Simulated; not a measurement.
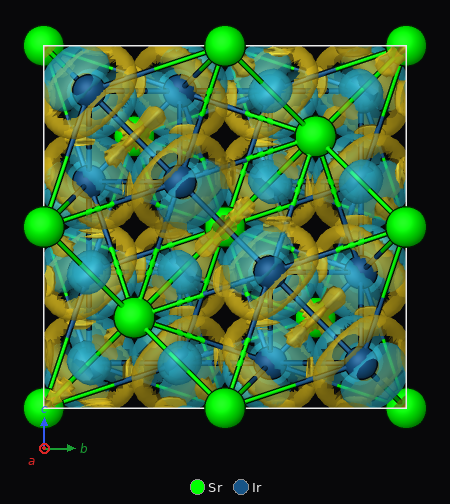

The picture shows: SrIr₂. Deformation density (self-consistent density less superposed neutral spherical atoms): yellow surfaces at +0.03 and cyan ones at −0.03 e/Å³, in the conventional cell seen along the a axis (the regions close to the nuclei are left out). Cores are masked to 1.0 Å (Sr) and 0.9 Å (Ir).

Space group Fd-3m; the calculation finds a residual pressure of about 3 GPa at this fixed cell.

The calculation used DFT PBE, scalar-relativistic, plane waves, PAW.

In a PAW calculation such maps are meaningful between the atoms, not at the nuclei.

**Where does charge go when the atoms form this crystal?**

Ir–Ir (2.72 Å): Δρ is +0.03 e/Å³ at the midpoint.
- Ir–Sr (3.19 Å): Δρ is about zero at the midpoint.
- Sr–Sr (3.33 Å): Δρ is −0.04 e/Å³ at the midpoint.
- Over the whole cell, outside the masked cores, the largest gain lies at the edge of the masked core of Ir, and the largest loss lies there too, in other directions.
- In all about 0.20 e an atom is rearranged against the free atoms.
- Bader charges: Sr +1.27 and Ir −0.64 e. Among metals such charges hang on how the charge between the atoms is shared out.

Run time: the run behind this (6 atoms in its input) took 22 s (wall time) on 2 threads of Arm Neoverse V1, with a peak memory of 0.5 GiB. The command was `dft run input.yaml --threads 2 --pin off --max-ram 4096MiB --backend cpu --events-out ev --progress --plain --runs-dir out`. The host was shared, so the time is rough. The program was a development build.
